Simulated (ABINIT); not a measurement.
# Phonon calculation of MnSe (part 3 of 3)

The same run, continued: MnSe (2 atoms in the cell); Kohn-Sham DFT of a periodic cell, LDA, PseudoDojo NC SR LDA v0.4.1 standard, spin-polarised (ABINIT 10.8.3); cutoff 1306.15 eV, 4×4×4 k-mesh, fermi-dirac of 0.05 eV, collinear spins. The structure derives from a Materials Project entry.

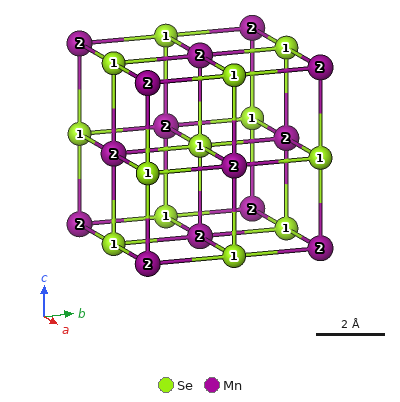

**Figure 1.** The structure (ball-and-stick view of the cell 4 times as large as that of the calculation, set on its symmetry axes, seen slightly off an axis; atoms are numbered from 1 in the order of the input). An atom can appear more than once, as a periodic image.

Output, continued:
```
 Eigenvalues (hartree) for nkpt=  10  k points, SPIN DOWN:
 kpt#   1, nband= 25, wtk=  0.09375, kpt= -0.1250 -0.2500  0.0000 (reduced coord)
  -2.59192   -1.52902   -1.52900   -1.52881   -1.52880   -1.52880   -1.45506   -1.45500
  -1.45498   -0.26880    0.09591    0.15177    0.15741    0.24057    0.25574    0.26419
   0.27768    0.29129    0.40623    0.47785    0.50957    0.55371    0.59268    0.68655
   0.68796
      occupation numbers for kpt#   1
   1.00000    1.00000    1.00000    1.00000    1.00000    1.00000    1.00000    1.00000
   1.00000    1.00000    1.00000    1.00000    1.00000    0.03522    0.00001    0.00000
   0.00000    0.00000    0.00000    0.00000    0.00000    0.00000    0.00000    0.00000
   0.00000
 prteigrs : prtvol=0 or 1, do not print more k-points.

--- !EnergyTerms
iteration_state     : {dtset: 1, }
comment             : Components of total free energy in Hartree
kinetic             :  1.26929532756066E+02
hartree             :  6.50424878704417E+01
xc                  : -4.20035877386107E+01
Ewald energy        : -1.32008782325185E+02
psp_core            :  5.02387429774554E+00
local_psp           : -1.94176646826936E+02
non_local_psp       : -5.87923317860548E+01
internal            : -2.29985453752533E+02
'-kT*entropy'       : -1.99586805682285E-04
total_energy        : -2.29985653339339E+02
total_energy_eV     : -6.25822844405103E+03
band_energy         : -2.90395123098696E+01
...

 Cartesian components of stress tensor (hartree/bohr^3)
  sigma(1 1)=  3.14245165E-04  sigma(3 2)=  0.00000000E+00
  sigma(2 2)=  3.14245165E-04  sigma(3 1)=  0.00000000E+00
  sigma(3 3)=  3.14245165E-04  sigma(2 1)=  0.00000000E+00

-Cartesian components of stress tensor (GPa)         [Pressure= -9.2454E+00 GPa]
- sigma(1 1)=  9.24541194E+00  sigma(3 2)=  0.00000000E+00
- sigma(2 2)=  9.24541194E+00  sigma(3 1)=  0.00000000E+00
- sigma(3 3)=  9.24541194E+00  sigma(2 1)=  0.00000000E+00

================================================================================
== DATASET  2 ==================================================================

--- !DatasetInfo
iteration_state: {dtset: 2, }
dimensions: {natom: 2, nkpt: 128, mband: 25, nsppol: 2, nspinor: 1, nspden: 2, mpw: 4402, }
cutoff_energies: {ecut:  48.0, pawecutdg:  -1.0, }
electrons: {nelect:   3.10000000E+01, charge:   0.00000000E+00, occopt:   3.00000000E+00, tsmear:   1.83746611E-03, }
meta: {optdriver: 1, rfphon: 1, }
...

 mkfilename : getwfk/=0, take file _WFK from output of DATASET   1.

 Exchange-correlation functional for the present dataset will be:
  LDA: Perdew-Wang 92 LSD fit to Ceperley-Alder data - ixc=7
  J.P.Perdew and Y.Wang, PRB 45, 13244 (1992)

 Real(R)+Recip(G) space primitive vectors, cartesian coordinates (Bohr,Bohr^-1):
 R(1)=  0.0000000  5.1670624  5.1670624  G(1)= -0.0967668  0.0967668  0.0967668
 R(2)=  5.1670624  0.0000000  5.1670624  G(2)=  0.0967668 -0.0967668  0.0967668
 R(3)=  5.1670624  5.1670624  0.0000000  G(3)=  0.0967668  0.0967668 -0.0967668
 Unit cell volume ucvol=  2.7590597E+02 bohr^3
 Angles (23,13,12)=  6.00000000E+01  6.00000000E+01  6.00000000E+01 degrees
 setup1 : take into account q-point for computing boxcut.

 getcut: wavevector=  0.0000  0.0000  0.0000  ngfft=  48  48  48
         ecut(hartree)=     48.000   => boxcut(ratio)=   2.10619
--------------------------------------------------------------------------------

 ==>  initialize data related to q vector <==

 The list of irreducible perturbations for this q vector is:
    1)    idir= 1    ipert=   1
    2)    idir= 1    ipert=   2

================================================================================

 The perturbation idir=   2  ipert=   1 is
 symmetric of a previously calculated perturbation.
 So, its SCF calculation is not needed.

 The perturbation idir=   3  ipert=   1 is
 symmetric of a previously calculated perturbation.
 So, its SCF calculation is not needed.

 The perturbation idir=   2  ipert=   2 is
 symmetric of a previously calculated perturbation.
 So, its SCF calculation is not needed.

 The perturbation idir=   3  ipert=   2 is
 symmetric of a previously calculated perturbation.
 So, its SCF calculation is not needed.

--------------------------------------------------------------------------------
 Perturbation wavevector (in red.coord.)   0.000000  0.000000  0.000000
 Perturbation : displacement of atom   1   along direction   1
 Found     4 symmetries that leave the perturbation invariant.
 symkpt : the number of k-points, thanks to the symmetries,
 is reduced to    40 .

--------------------------------------------------------------------------------

--------------------------------------------------------------------------------

 dfpt_looppert : total number of electrons, from k and k+q
  fully or partially occupied states are    3.100000E+01 and    3.100000E+01.
 Initialisation of the first-order wave-functions :
  ireadwf=   0

--- !BeginCycle
iteration_state: {dtset: 2, }
solver: {iscf: 7, nstep: 80, nline: 4, wfoptalg: 0, }
tolerances: {tolvrs: 1.00E-08, }
...

     iter   2DEtotal(Ha)        deltaE(Ha) residm    vres2    difmagsph maxmagsph
-ETOT  1   46.332222651762     -5.102E+04 7.160E+01 1.232E+05 1.189E-05 1.189E-05
 ETOT  2   4.2994907266175     -4.203E+01 3.244E-01 1.201E+04 3.603E-05 2.460E-05
 ETOT  3   1.1310070057943     -3.168E+00 1.811E-02 1.371E+03 3.297E-05 1.332E-05
 ETOT  4  0.88525404215670     -2.458E-01 2.851E-03 8.788E+01 4.447E-05 3.115E-05
 ETOT  5  0.87547502721191     -9.779E-03 9.007E-04 1.349E+01 9.996E-05 6.881E-05
 ETOT  6  0.87356541887766     -1.910E-03 9.951E-05 5.607E-01 1.731E-04 1.043E-04
 ETOT  7  0.87350527196304     -6.015E-05 1.882E-05 6.865E-02 3.458E-04 2.415E-04
 ETOT  8  0.87350515829803     -1.137E-07 2.880E-06 6.364E-02 6.287E-04 3.872E-04
 ETOT  9  0.87349788254414     -7.276E-06 6.228E-07 5.655E-03 4.961E-04 1.088E-04
 ETOT 10  0.87349719257963     -6.900E-07 9.057E-08 1.176E-04 1.132E-04 4.403E-06
 ETOT 11  0.87349717515372     -1.743E-08 5.067E-08 1.205E-06 6.479E-06 2.076E-06
 ETOT 12  0.87349717487723     -2.765E-10 6.614E-09 1.700E-08 1.355E-07 2.112E-06
 ETOT 13  0.87349717473899     -1.382E-10 3.020E-09 3.755E-10 8.122E-08 2.194E-06

 At SCF step   13       vres2   =  3.75E-10 < tolvrs=  1.00E-08 =>converged.
 Integrated electronic and magnetization densities in atomic spheres:
 ------------------------------------------------------------------------------------------------------------
 Radius=ratsph(iatom), smearing ratsm=  0.0000. Diff(up-dn)=approximate z local magnetic moment.
    Atom    Radius    up_density   dn_density  Total(up+dn)  Diff(up-dn)
    1 Se   2.00000     0.000000     0.000002      0.000002    -0.000002
    2 Mn   2.00000     0.000001    -0.000001      0.000000     0.000002
 ------------------------------------------------------------------------------------------------------------
  Sum:                 0.000002     0.000001      0.000003     0.000001
 Total magnetization (from the atomic spheres):                0.000001
 Total magnetization (exact up - dn):                          0.000002

================================================================================

 ----iterations are completed or convergence reached----

 Mean square residual over all n,k,spin=   31.302E-13; max=  30.196E-10

 2DEtotal=    0.8734971747E+00 Ha. Also 2DEtotal=    0.237690690066E+02 eV
    (2DErelax=   -5.1061359399E+04 Ha. 2DEnonrelax=    5.1062232896E+04 Ha)
    (  non-var. 2DEtotal :    8.7350197891E-01 Ha)

--------------------------------------------------------------------------------
 Perturbation wavevector (in red.coord.)   0.000000  0.000000  0.000000
 Perturbation : displacement of atom   2   along direction   1
 Found     4 symmetries that leave the perturbation invariant.
 symkpt : the number of k-points, thanks to the symmetries,
 is reduced to    40 .

--------------------------------------------------------------------------------

--------------------------------------------------------------------------------

 dfpt_looppert : total number of electrons, from k and k+q
  fully or partially occupied states are    3.100000E+01 and    3.100000E+01.
 Initialisation of the first-order wave-functions :
  ireadwf=   0

--- !BeginCycle
iteration_state: {dtset: 2, }
solver: {iscf: 7, nstep: 80, nline: 4, wfoptalg: 0, }
tolerances: {tolvrs: 1.00E-08, }
...

     iter   2DEtotal(Ha)        deltaE(Ha) residm    vres2    difmagsph maxmagsph
-ETOT  1   70.025490640479     -1.357E+04 5.919E+01 2.860E+05 9.480E-06 9.480E-06
 ETOT  2   6.3544569422307     -6.367E+01 3.494E-01 2.956E+04 4.472E-06 1.096E-05
 ETOT  3   1.9633089622172     -4.391E+00 3.024E-02 5.755E+03 8.515E-06 7.172E-06
 ETOT  4  0.96717498325654     -9.961E-01 1.253E-02 7.488E+02 2.676E-06 5.130E-06
 ETOT  5  0.87816445045848     -8.901E-02 5.542E-03 3.206E+01 7.712E-06 1.284E-05
 ETOT  6  0.87382909488826     -4.335E-03 5.449E-04 6.546E-01 1.523E-05 3.268E-06
 ETOT  7  0.87373373023786     -9.536E-05 4.833E-05 8.404E-02 3.469E-05 3.230E-05
 ETOT  8  0.87372183324499     -1.190E-05 2.223E-05 7.834E-03 6.432E-05 3.201E-05
 ETOT  9  0.87372097636819     -8.569E-07 2.456E-06 1.738E-03 1.028E-04 7.081E-05
 ETOT 10  0.87372090623160     -7.014E-08 1.321E-06 1.181E-03 1.171E-04 4.629E-05
 ETOT 11  0.87372075763653     -1.486E-07 1.607E-07 3.076E-06 5.690E-05 1.061E-05
 ETOT 12  0.87372075718906     -4.475E-10 8.391E-08 1.427E-07 1.933E-06 8.675E-06
 ETOT 13  0.87372075718361     -5.457E-12 1.011E-08 4.906E-09 2.138E-07 8.461E-06

 At SCF step   13       vres2   =  4.91E-09 < tolvrs=  1.00E-08 =>converged.
 Integrated electronic and magnetization densities in atomic spheres:
 ------------------------------------------------------------------------------------------------------------
 Radius=ratsph(iatom), smearing ratsm=  0.0000. Diff(up-dn)=approximate z local magnetic moment.
    Atom    Radius    up_density   dn_density  Total(up+dn)  Diff(up-dn)
    1 Se   2.00000    -0.000000    -0.000001     -0.000001     0.000001
    2 Mn   2.00000    -0.000005     0.000003     -0.000002    -0.000008
 ------------------------------------------------------------------------------------------------------------
  Sum:                -0.000005     0.000002     -0.000003    -0.000008
 Total magnetization (from the atomic spheres):               -0.000008
 Total magnetization (exact up - dn):                         -0.000002

================================================================================

 ----iterations are completed or convergence reached----

 Mean square residual over all n,k,spin=   10.642E-12; max=  10.108E-09

 2DEtotal=    0.8737207572E+00 Ha. Also 2DEtotal=    0.237751529949E+02 eV
    (2DErelax=   -1.3640830955E+04 Ha. 2DEnonrelax=    1.3641704675E+04 Ha)
    (  non-var. 2DEtotal :    8.7372125080E-01 Ha)

================================================================================

 ---- first-order wavefunction calculations are completed ----

 ==> Compute Derivative Database <==

  Dynamical matrix, in cartesian coordinates,
   if specified in the inputs, asr has been imposed
     j1       j2             matrix element
  dir pert dir pert     real part    imaginary part

   1    1   1    1         0.0163512051         0.0000000000
   1    1   1    2        -0.0163512051         0.0000000000

   2    1   2    1         0.0163512051         0.0000000000
   2    1   2    2        -0.0163512051         0.0000000000

   3    1   3    1         0.0163512051         0.0000000000
   3    1   3    2        -0.0163512051         0.0000000000

   1    2   1    1        -0.0163512334         0.0000000000
   1    2   1    2         0.0163512334         0.0000000000

   2    2   2    1        -0.0163512334         0.0000000000
   2    2   2    2         0.0163512334         0.0000000000

   3    2   3    1        -0.0163512334         0.0000000000
   3    2   3    2         0.0163512334         0.0000000000

  Phonon wavevector (reduced coordinates) :  0.00000  0.00000  0.00000
 Phonon energies in Hartree :
   0.000000E+00  0.000000E+00  0.000000E+00  5.261893E-04  5.261893E-04
   5.261893E-04
 Phonon frequencies in cm-1    :
   0.000000E+00  0.000000E+00  0.000000E+00  1.154852E+02  1.154852E+02
   1.154852E+02

== END DATASET(S) ==============================================================
================================================================================

 -outvars: echo values of variables after computation  --------
            acell      7.3073296697E+00  7.3073296697E+00  7.3073296697E+00 Bohr
           etotal1    -2.2998565334E+02
           etotal2     8.7372075718E-01
            fcart1    -0.0000000000E+00 -0.0000000000E+00 -0.0000000000E+00
                      -0.0000000000E+00 -0.0000000000E+00 -0.0000000000E+00
            fcart2     0.0000000000E+00  0.0000000000E+00  0.0000000000E+00
                       0.0000000000E+00  0.0000000000E+00  0.0000000000E+00
            rprim      0.0000000000E+00  7.0710678120E-01  7.0710678120E-01
                       7.0710678120E-01  0.0000000000E+00  7.0710678120E-01
                       7.0710678120E-01  7.0710678120E-01  0.0000000000E+00
           strten1     3.1424516475E-04  3.1424516475E-04  3.1424516475E-04
                       0.0000000000E+00  0.0000000000E+00  0.0000000000E+00
           strten2     0.0000000000E+00  0.0000000000E+00  0.0000000000E+00
                       0.0000000000E+00  0.0000000000E+00  0.0000000000E+00
           xangst      2.7342916474E+00  2.7342916474E+00  2.7342916474E+00
                       0.0000000000E+00  0.0000000000E+00  0.0000000000E+00
             xred      5.0000000000E-01  5.0000000000E-01  5.0000000000E-01
                       0.0000000000E+00  0.0000000000E+00  0.0000000000E+00
 Calculation completed.
```

The run was set up as follows.

Input:
```
# Datasets
ndtset 2

# Pseudopotentials
pp_dirpath "./"
pseudos "Se.upf, Mn.upf"

# Structure
acell 7.3073296697 7.3073296697 7.3073296697
rprim
     0.0000000000     0.7071067812     0.7071067812
     0.7071067812     0.0000000000     0.7071067812
     0.7071067812     0.7071067812     0.0000000000
ntypat 2
znucl 34 25
natom 2
typat 1 2
xred
            1/2            1/2            1/2
            0.0            0.0            0.0

# Plane-wave basis
ecut 48.0

# k points
ngkpt 4 4 4
nshiftk 4
shiftk
     0.5000000000     0.5000000000     0.5000000000
     0.5000000000     0.0000000000     0.0000000000
     0.0000000000     0.5000000000     0.0000000000
     0.0000000000     0.0000000000     0.5000000000

# Exchange and correlation
ixc 7

# Bands and occupations
nband 25
occopt 3
tsmear 0.05 eV

# Spin
nsppol 2
spinat
     0.0000000000     0.0000000000     0.0000000000
     0.0000000000     0.0000000000     4.0000000000

# SCF cycle
nstep 80

# Output
prteig 0
prtebands 0
prtwf 0
prtden 0
prtpot 0

# Dataset 1: ground state
kptopt1 1
tolvrs1 1.0e-15
prtwf1 1
tolwfr1 1.0e-14
nbdbuf1 4
nline1 6

# Dataset 2: response at q = 0 to atomic displacements
rfphon2 1
rfatpol2 1 2
rfdir2 1 1 1
getwfk2 1
kptopt2 2
nqpt2 1
qpt2 0.0 0.0 0.0
tolvrs2 1.0e-8
```

File mrgddb.in:
```
merged_DDB
MnSe
2
runo_DS1_DDB
runo_DS2_DDB
```

File anaddb.abi:
```
ddb_filepath "merged_DDB"
output_file "anaddb.abo"
outdata_prefix "ana"
asr 1
chneut 0
dipdip 0
dieflag 0
enunit 0
eivec 1
nph1l 1
qph1l 0.0 0.0 0.0 1.0
```

Command:
```bash
abinit run.abi > log 2>&1
mrgddb < mrgddb.in > mrgddb.log 2>&1
anaddb anaddb.abi > anaddb.log 2>&1
```

Summary:

| quantity | value |
| --- | --- |
| outcome | converged |
| space group (tolerance 0.01 Å) | Fm-3m (225) |
| electrons treated | 31 |
| free energy | −6258.2284 eV |
| Fermi energy | 6.381 eV |
| net moment of the cell | 4.64 μB |
| pressure | −9.25 GPa |
| largest force (length of the vector) | under 0.001 eV/Å |
| hardware | 1 thread of Arm Neoverse V1, 24 GiB of memory available, shared host |
| wall time | 17 min |
| peak memory | 0.51 GiB |

Notes:

Points of doubt noted for this run: k mesh coarse for metal response. The k-point mesh may be coarse for a cell of this size, so the results may not be converged.
